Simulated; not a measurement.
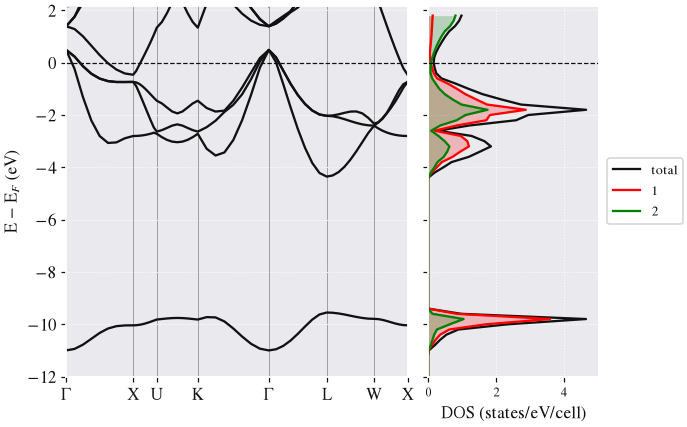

Band structure and density of states. Energies are counted from the Fermi level. The path runs straight from each named point to the next. The partial curves are projected on Löwdin-orthogonalised atomic shells.

System: YAs, space group Fm-3m, 2 atoms in the cell.

Computed with an electronic-structure code: DFT, PBE, PAW with the program's default frozen-core files, scalar-relativistic, no spin polarisation, 10×10×10 k mesh, 420 eV cutoff.

Question: The numbered curves are projections. Which is which? The candidates: As, Y.

Answer: 1 is As; 2 is Y.

Question: Is there a gap at the Fermi level?

Answer: A metal: 4 bands cross the Fermi level along this path.

Run time: the run behind this (2 atoms in its input) took 11 s of wall time on one thread (processor not recorded). The program was a development build.
